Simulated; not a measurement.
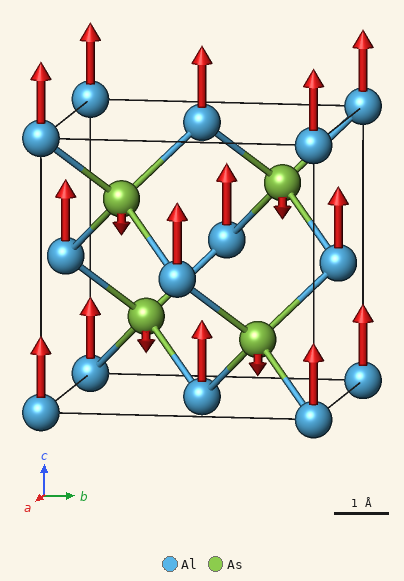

The lowest optical mode of crystalline AlAs relaxed at 30 GPa, space group F-43m (No. 216), at the zone centre. The red arrows give the relative displacements of the atoms. A ball-and-stick model of the conventional cell (4 times the calculation's cell), seen slightly off an axis. Lengths and directions refer to the drawn axes.

Computed with an electronic-structure code, DFT LDA, scalar-relativistic, plane waves, PAW.

Input file:
```yaml
crystal:
  lattice:
    - [0.0, 2.5973109234, 2.5973109234]
    - [2.5973109234, 0.0, 2.5973109234]
    - [2.5973109234, 2.5973109234, 0.0]
  atoms:
    - { symbol: Al, position: [0.0, 0.0, 0.0] }
    - { symbol: As, position: [0.75, 0.75, 0.75] }
basis:
  ecutwfc: 420
kpoints:
  mp_grid: { grid: [10, 10, 10] }
hamiltonian:
  xc: lda
scf:
  occupations: { method: fixed }
output:
  eigenvalues: true
phonons:
  method: dfpt
  dielectric: true
  rigid_motions: translations
  eigenvectors: true
```

Launched with:
```bash
dft run input.yaml --threads 1 --pin off --max-ram 3072MiB --backend cpu --events-out ev --progress --plain --runs-dir out
```

Frequencies are those without the non-analytic (LO–TO) term.

**Is this crystal at a minimum with respect to the drawn distortion?**

Yes: this softest mode has a real frequency, and so have all others here. That speaks for this wave vector alone: the rest of the zone isn't judged here. This is the T₂ mode (triply degenerate; one member of the set is drawn) at 471 cm⁻¹, the only optical level, infrared- and Raman-active by symmetry. The Al sublattice moves against the As sublattice, along c; the kinetic energy is shared as Al 74 %, As 26 %. Its infrared intensity is 14 (D/Å)²/amu for the set. The value is the transverse one; the longitudinal partner lies at 504 cm⁻¹.

Cost: the LDA phonon run behind this took 2.7 min of wall time on one thread of Intel Xeon at 2.5 GHz (Skylake/Cascade Lake), with a peak memory of 0.6 GiB. The host was shared with other jobs. The program was a development build.
